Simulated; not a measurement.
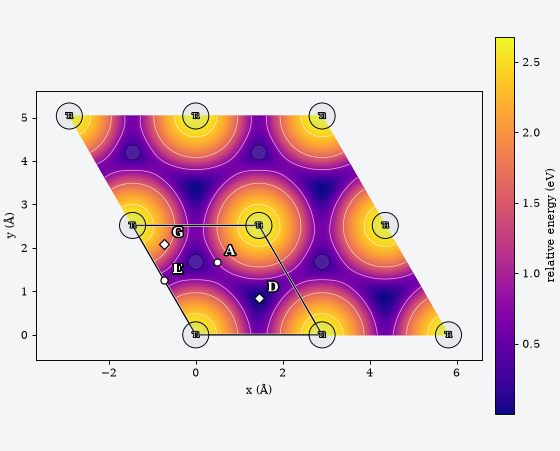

O on a Ti(111) slab cut from the Fm-3m phase, its upper half relaxed before the scan (3 atoms of substrate and one adsorbate in a 1 × 1 cell). O is moved over the surface cell; relaxed at each place: the height of the adsorbate's atoms; substrate rigid; the origin of the map has the adsorbate above Ti3. Places are given modulo a cell vector. The map is drawn in real space over the plane of the surface. The grid has 6 × 6 points; 10 points were computed and 26 follow by symmetry. Energies are in eV, from the lowest grid point. With one adsorbate in each 1 × 1 cell, its nearest image is 2.9 Å away, so neighbouring adsorbates interact. The runs have no spin polarisation; a magnetic state may lie lower. These are results of DFT PBE, scalar-relativistic, plane waves, PAW, not measurements. Settings: cutoff 420 eV, k-mesh 9×9×1, gaussian smearing 0.1 eV, no spin polarisation.

The picture shows a smooth colour map with a few white contour lines, labelled circles for the atoms of the top layer and small ones for the second layer, the outline of one cell of the 2 × 2 shown, lettered points. Between grid points the surface is interpolated.

Is G the lowest point of the computed grid?

Answer. No. G lies 1.88 eV above the lowest grid point, which is at a threefold hollow over a third-layer Ti atom, (4/6, 2/6) of the cell vectors.

What kind of point is each of D, G: minimum, saddle, maximum or slope?

Answer. D: minimum; G: on a slope. (In these two coordinates alone; a stationary point may lie a little off the grid point.)

Rank the lettered points by energy, lowest first.

Answer. D (0.00 eV), E (0.59 eV), A (0.79 eV), G (1.88 eV).

PAW datasets: the set soft_1.

Run time: a run of the calculation behind this (4 atoms in its input) took 11 min of wall time on one thread of Arm Neoverse V1. The command was `dft run input.yaml --threads 1 --pin off --max-ram 3072MiB --backend cpu --events-out ev --progress --plain --runs-dir out`. The host was shared, so the time is rough. The program was a development build.
